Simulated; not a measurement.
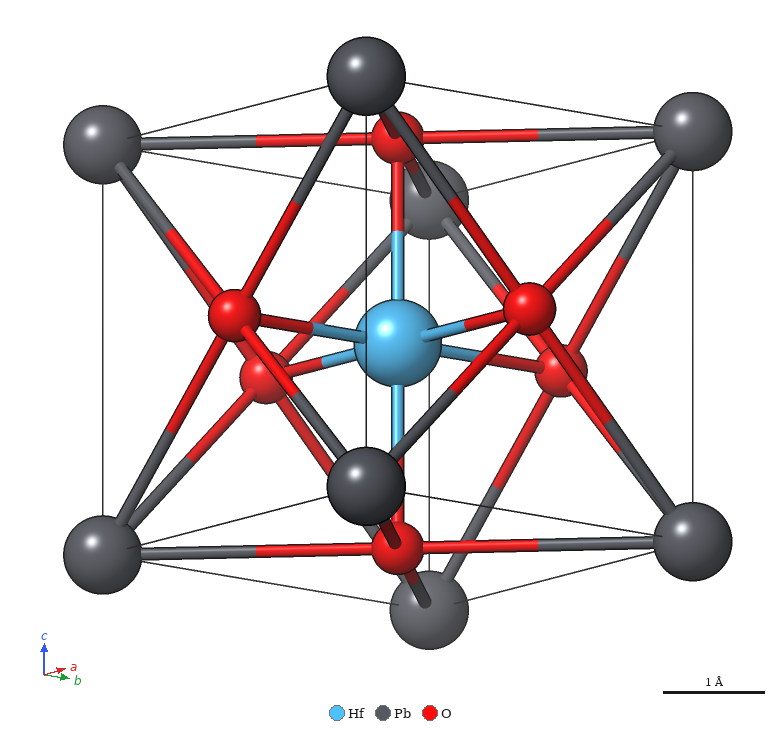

The figure gives a ball-and-stick picture of the atoms, viewed from a general direction. One conventional unit cell is framed, with atoms on its boundary repeated.

The structure is one of HfPbO3. It is primitive cubic, space group Pm-3m (No. 221). Among the common structure types it is cubic perovskite. One cell contains 1 Hf, 1 Pb, 3 O, 5 atoms in all. Around each Hf lie six O in an octahedral arrangement at about 2.1 Å. Pb is surrounded by twelve O in a cuboctahedral arrangement at about 2.9 Å. The neighbours of O are four Pb and two Hf in a distorted octahedral arrangement (about 2.9 Å to Pb, 2.1 Å to Hf). The bonds build a three-dimensional framework.

The starting point was a structure listed in the Materials Project. Earlier steps of the study may have refined or changed the cell and positions. The program was used for an electronic-structure calculation on it.

Run time: the BLYP single point behind this (5 atoms in its input) took 3.5 s of wall time on one thread (processor not recorded). The command was `dft run input.yaml --threads 1 --pin off --max-ram 1331MiB --backend cpu --events-out ev --progress --plain --runs-dir out`. The program was a development build.
